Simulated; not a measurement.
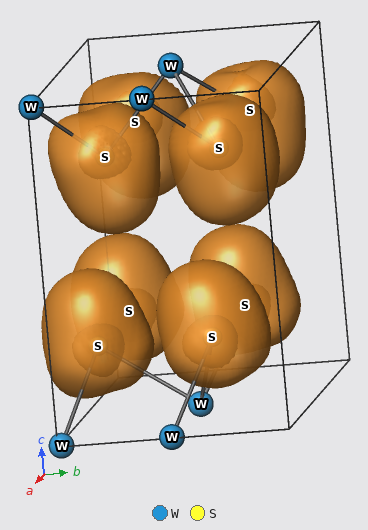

Figure 1: W$_{3}$S$_{8}$ (distorted or defective cell). Isosurface of the ELF at 0.7 (orange), seen slightly off an axis. Only the valence region is drawn (cores and ρ < 0.01 e/Å³ removed). Sticks mark near contacts.

Theory: DFT PBE, scalar-relativistic, plane waves, PAW.

Core electrons are frozen (PAW), and the valence fields are smoothed inside the atomic spheres.

Q: Describe the localisation domains.

A: The ELF exceeds this value in eight regions wrapped around S (the valence shell of each), counted in one cell of 11 atoms. Any copies at cell faces, edges or corners count once.

Values along some short contacts:
W–S (2.38 Å): the ELF peaks at about 0.85 in the valence shell of S, 0.8 Å from its nucleus, and is about 0.50 at the midpoint. W–S (2.45 Å): the ELF peaks at about 0.85 in the valence shell of S, 0.8 Å from its nucleus, and is about 0.50 at the midpoint.

The PBE relaxation behind this (11 atoms in its input) took 7.4 s of wall time on 4 threads of Arm Neoverse V2, with a peak memory of 0.65 GiB. The host was shared with other jobs. The program was a development build.
